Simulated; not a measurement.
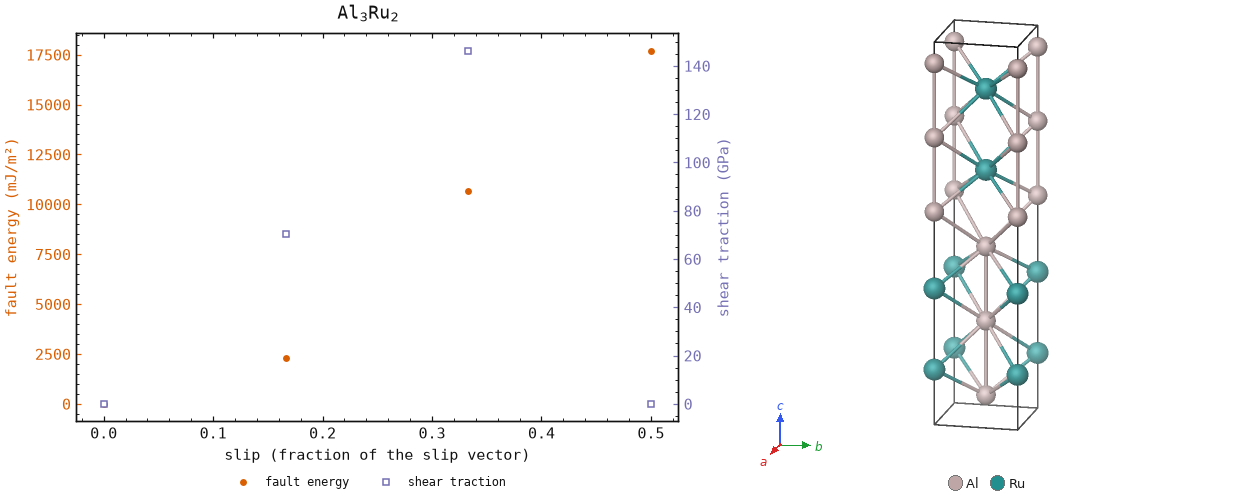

The figure shows the fault energy and shear traction against slip for Al₃Ru₂, space group I4/mmm (No. 139). The cell is drawn beside the plot.

The given structure:
```
CELL_PARAMETERS angstrom
-3.07731 0.00000 0.00000
0.00000 -3.07731 0.00000
0.00000 0.00000 14.27432
ATOMIC_POSITIONS crystal
Al 0.50000 0.50000 0.25000
Al 0.00000 0.00000 0.75000
Al 0.50000 0.50000 0.05615
Al 0.00000 0.00000 0.55615
Al 0.00000 0.00000 0.94385
Al 0.50000 0.50000 0.44385
Ru 0.50000 0.50000 0.85592
Ru 0.00000 0.00000 0.35592
Ru 0.50000 0.50000 0.64408
Ru 0.00000 0.00000 0.14408
```

Method: rigid slide of a crystal across a plane by tilting cell vector c, one fault a cell, unrelaxed, by plane-wave density functional theory with PAW datasets, free energies less that of the undisturbed cell; scalar-relativistic. Level: r2SCAN, no spin polarisation.

wave cutoff 500 eV; k mesh 15×15×4; occupations Gaussian; smearing width 0.15 eV; k shift (0, 0, 0) (mesh steps); start relaxed; height of the cut 0 (fraction of cell vector c); slip vector (1, -1) (multiples of cell vectors a and b).

### How high is the barrier to slip, and is there a metastable fault?

The highest fault energy among the points, a lower bound to the barrier to rigid slip along this vector, is 17700 mJ/m² at slip 0.5, half-way along the vector; no local minimum, hence no metastable fault, shows among the points.

### What does the shear traction do across the range?

It goes from 0 GPa at slip 0.0000 to 0 GPa at 0.5000, not monotonically, with a high of 146 GPa at 0.3333.

Keep in mind: atoms far too close at some points of the scan.

Cost: 4 of the runs behind this (r2SCAN single point; inputs of 10 atoms) needed 37 s to 1.8 min of wall time each, on 2 threads of Arm Neoverse V2. Launch command: `dft run input.yaml --threads 2 --pin off --max-ram 5120MiB --backend cpu --events-out ev --progress --plain --runs-dir out`. The hosts were shared with other jobs. The program was a development build.
